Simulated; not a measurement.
System: ZnO, space group P6_3mc (No. 186).

The given structure:
```
CELL_PARAMETERS angstrom
3.27948 0.00000 0.00000
-1.63974 2.84011 0.00000
0.00000 0.00000 5.29313
ATOMIC_POSITIONS crystal
Zn 0.33333 0.66667 0.00150
Zn 0.66667 0.33333 0.50150
O 0.33333 0.66667 0.38060
O 0.66667 0.33333 0.88060
```

Computed with an electronic-structure code: homogeneous strain of a crystal along one Voigt pattern with engineering shear, fractional coordinates fixed, by plane-wave density functional theory with PAW datasets, free energies less that of the undisturbed cell, pressure positive in compression; scalar-relativistic. Level: PBE, no spin polarisation.

| setting | value |
| --- | --- |
| wave cutoff | 420 eV |
| k mesh | 12×12×6 |
| occupations | Gaussian |
| smearing width | 0.05 eV |
| k shift | (0, 0, 0) (mesh steps) |
| start | relaxed |
| strain pattern | (0, 0, 0, 1, 0, 0) (xx yy zz yz xz xy with engineering shear) |

The points at strain −0.03, −0.01, 0.02 and 0.04 follow from computed ones by symmetry.

Describe the result: the energy change, tensile stress summed over the strain pattern and pressure against strain. The strain takes the values −0.040, −0.030, −0.020, −0.010, 0.000, 0.005, 0.010, 0.015, 0.020, 0.025, 0.030, 0.035, 0.040.

The energy change is 3.13 meV/atom at strain −0.040 and 3.13 meV/atom at 0.040; the lowest computed point is at strain 0.000 (0.00 meV/atom). The tensile stress summed over the strain pattern rises from −2.027 GPa at strain −0.040 to 2.027 GPa at 0.040, and changes sign near 0.000. The pressure goes from 0.078 GPa at strain −0.040 to 0.078 GPa at 0.040, not monotonically, with a low of 0.015 GPa at 0.000. The slope of stress against strain at the start, which at zero pressure is the clamped-ion constant C44, is 50.7 GPa.

```json
{"strain": "-0.040", "energy change (meV/atom)": "3.13", "tensile stress summed over the strain pattern (GPa)": "-2.027", "pressure (GPa)": "0.078"}
{"strain": "-0.030", "energy change (meV/atom)": "1.75", "tensile stress summed over the strain pattern (GPa)": "-1.521", "pressure (GPa)": "0.050"}
{"strain": "-0.020", "energy change (meV/atom)": "0.78", "tensile stress summed over the strain pattern (GPa)": "-1.014", "pressure (GPa)": "0.030"}
{"strain": "-0.010", "energy change (meV/atom)": "0.19", "tensile stress summed over the strain pattern (GPa)": "-0.507", "pressure (GPa)": "0.019"}
{"strain": "0.000", "energy change (meV/atom)": "0.00", "tensile stress summed over the strain pattern (GPa)": "0.000", "pressure (GPa)": "0.015"}
{"strain": "0.005", "energy change (meV/atom)": "0.05", "tensile stress summed over the strain pattern (GPa)": "0.253", "pressure (GPa)": "0.016"}
{"strain": "0.010", "energy change (meV/atom)": "0.19", "tensile stress summed over the strain pattern (GPa)": "0.507", "pressure (GPa)": "0.019"}
{"strain": "0.015", "energy change (meV/atom)": "0.44", "tensile stress summed over the strain pattern (GPa)": "0.761", "pressure (GPa)": "0.024"}
{"strain": "0.020", "energy change (meV/atom)": "0.78", "tensile stress summed over the strain pattern (GPa)": "1.014", "pressure (GPa)": "0.030"}
{"strain": "0.025", "energy change (meV/atom)": "1.22", "tensile stress summed over the strain pattern (GPa)": "1.267", "pressure (GPa)": "0.039"}
{"strain": "0.030", "energy change (meV/atom)": "1.75", "tensile stress summed over the strain pattern (GPa)": "1.521", "pressure (GPa)": "0.050"}
{"strain": "0.035", "energy change (meV/atom)": "2.39", "tensile stress summed over the strain pattern (GPa)": "1.774", "pressure (GPa)": "0.063"}
{"strain": "0.040", "energy change (meV/atom)": "3.13", "tensile stress summed over the strain pattern (GPa)": "2.027", "pressure (GPa)": "0.078"}
```

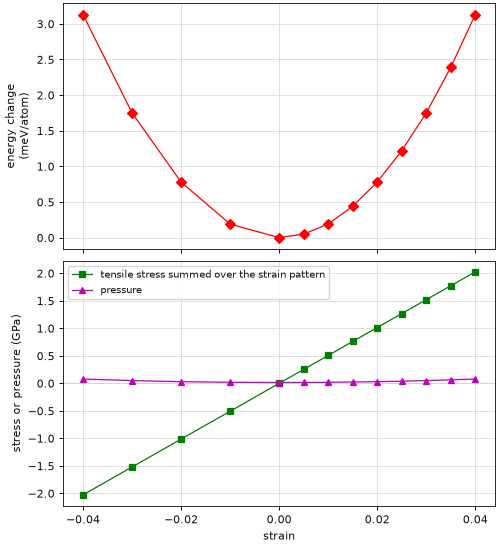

Cost: 9 of the runs behind this (PBE single point; inputs of 4 atoms) took 5.9 to 20 s of wall time each (median 17 s), on one thread of Intel Xeon Platinum 8488C (Sapphire Rapids). Launch command: `dft run input.yaml --threads 1 --pin off --max-ram 2560MiB --backend cpu --events-out ev --progress --plain --runs-dir out`. The hosts were shared, so the times are rough. The program was a development build.
